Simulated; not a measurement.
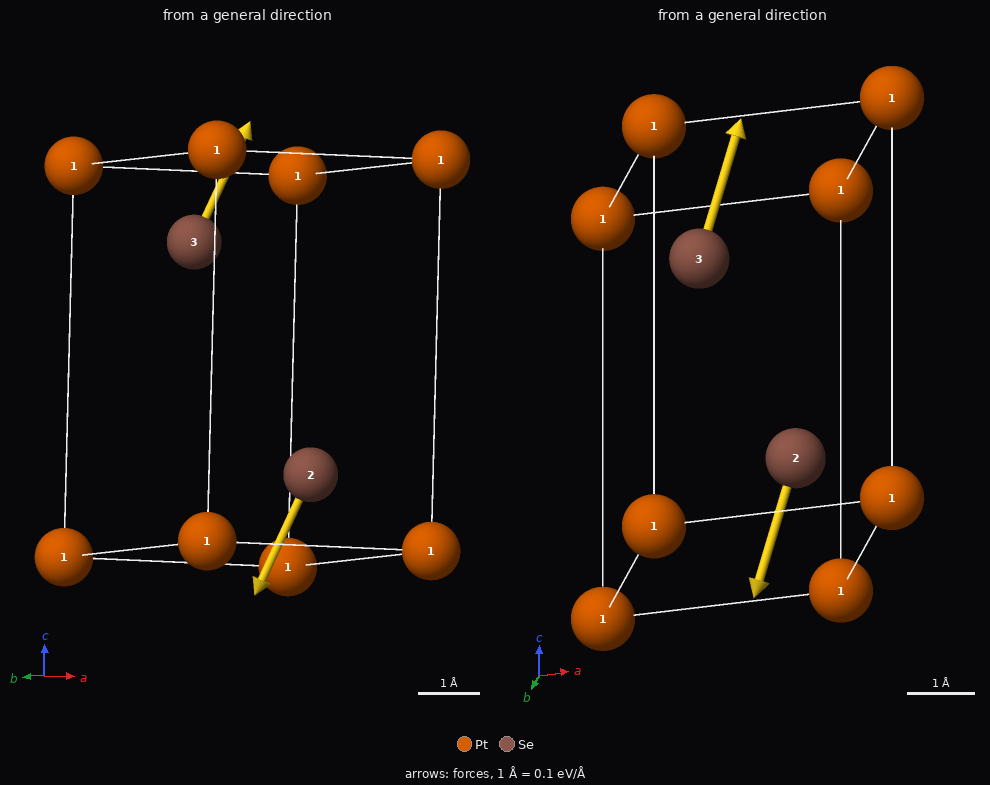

We look at a spheres-only model of the crystal from two general directions. The edges of the cell (the run's own, in a reduced setting) are marked. The arrows are the computed forces on the atoms.

System: PtSe2. Setup: DFT PBE, scalar-relativistic, plane waves, PAW; plane waves up to 420 eV, k-points about 0.24 Å⁻¹ apart, Gaussian smearing of 0.05 eV, no spin polarisation.

Question: Judging by the arrows, is the geometry relaxed?

Answer: No. The atoms still feel forces of up to about 0.18 eV/Å, above a usual threshold of 0.01 to 0.03 eV/Å.

Question: Find the atom with the largest force.

Answer: Se2 and Se3, about 0.18 eV/Å.

Provenance: a structure as deposited in the Crystallography Open Database. The cell was then strained or its atoms displaced on purpose. The program was used for an electronic-structure calculation on it.

Timing: the PBE single point behind this (3 atoms in its input) took 17 s of wall time on one thread of Intel Xeon Platinum 8259CL (Skylake/Cascade Lake), with a peak memory of 0.61 GiB. The host was shared with other jobs. The program was a development build.
